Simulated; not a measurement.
The structure in question:

```yaml
crystal:
  lattice:
    - [4.23076, 0.00000, 0.00000]
    - [0.00000, 4.23076, 0.00000]
    - [0.00000, 0.00000, 5.31840]
  atoms:
    - { symbol: Hg, position: [0.00000, 0.00000, 0.00000] }
    - { symbol: F, position: [0.00000, 0.50000, 0.25000] }
    - { symbol: F, position: [0.50000, 0.00000, 0.25000] }
    - { symbol: Hg, position: [0.50000, 0.50000, 0.50000] }
    - { symbol: F, position: [0.50000, 0.00000, 0.75000] }
    - { symbol: F, position: [0.00000, 0.50000, 0.75000] }
```

### Before looking at a picture, describe the arrangement of atoms.

It has the composition HgF$_{2}$. Its lattice is body-centred tetragonal, its space group I4/mmm (No. 139). Cell content 2 Hg, 4 F; Z = 2. Around each Hg lie eight F in a distorted cubic arrangement at 2.50 Å. Each F is bonded to four Hg in a distorted tetrahedral arrangement at 2.50 Å. The bonds build a three-dimensional framework.

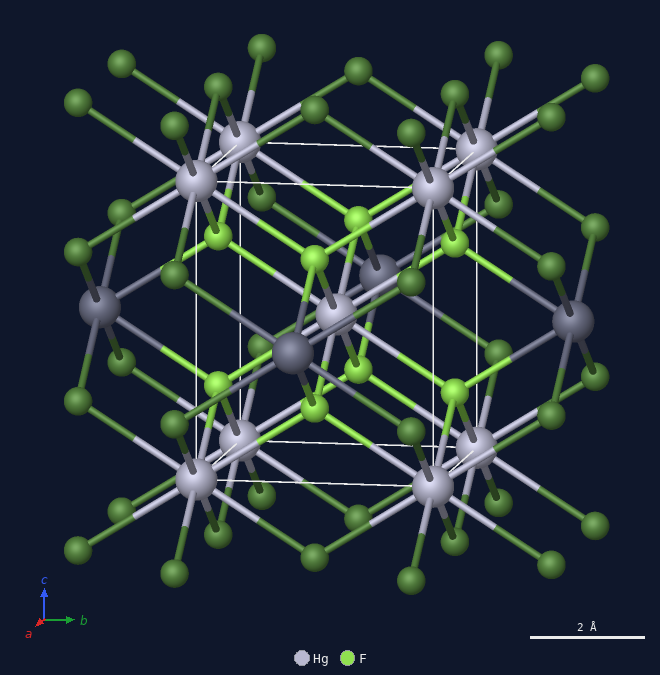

Crystal structure, ball-and-stick style, seen slightly off an axis. One conventional unit cell is framed, with atoms on its boundary repeated. Atoms of adjacent cells appear where they bond to atoms in the box, in fainter colours. Colours: mercury light grey, fluorine green.

The structure comes from a structure as deposited in the Crystallography Open Database. The cell was then strained or its atoms displaced on purpose. It was run through an electronic-structure code as a DFT input.

At this level of theory the cell isn't at rest (stretched, at -13 GPa), so its distances can differ from those at equilibrium, the more so the softer the solid.

Run time: the LDA single point behind this (3 atoms in its input) took 3.4 s on one thread (processor not recorded). The command was `dft run input.yaml --threads 1 --pin off --max-ram 1228MiB --backend cpu --events-out ev --progress --plain --runs-dir out`. The program was a development build.
